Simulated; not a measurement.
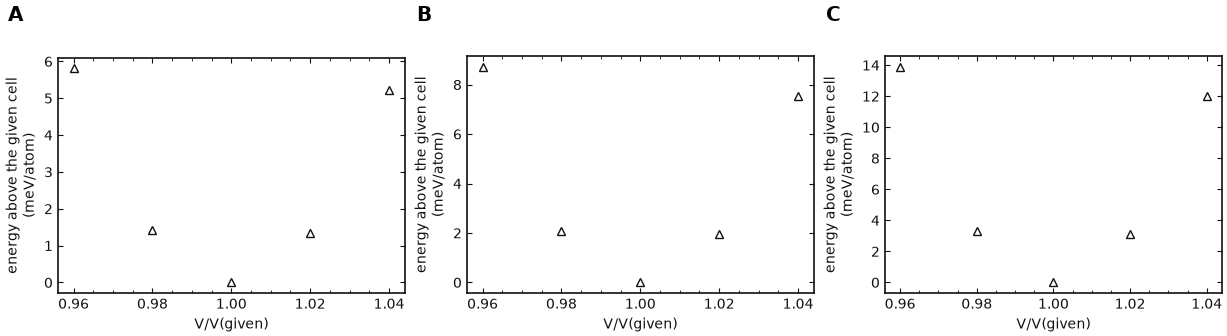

Each panel shows the energy above the given cell against V/V(given) for one of these solids: CeO₂, Fm-3m (No. 225), 13.3 Å³/atom; LaC₂, I4/mmm (No. 139), 17.0 Å³/atom; LaMg, P4/mmm (No. 123), 31.2 Å³/atom.

How it was computed, with an electronic-structure code: plane-wave density functional theory, PAW datasets, Gaussian smearing 0.05 eV: equation of state, the given zero-pressure cell scaled in volume with shape and atoms relaxed (as far as symmetry leaves them free). Level: r2SCAN with D4, no spin polarisation. The state reached is without moments.

Q: Which panel belongs to which solid?

A: A is LaMg (energy above the given cell from 0.00 meV/atom to 5.81 meV/atom); B is LaC₂ (energy above the given cell from 0.00 meV/atom to 8.72 meV/atom); C is CeO₂ (energy above the given cell from 0.00 meV/atom to 13.89 meV/atom).

For CeO₂, limits of the calculation: no spin-orbit coupling, which matters for these elements.

For LaC₂, limits of the calculation: no spin-orbit coupling, which matters for these elements.

For LaMg, limits of the calculation: no spin-orbit coupling, which matters for these elements.

Run times: 15 of the runs behind this (inputs of 3 to 4 atoms) took 3.9 to 21 s of wall time each (median 7.7 s), on 4 threads of various Arm Neoverse and Intel Xeon processors. The hosts were shared with other jobs. The program was a development build.
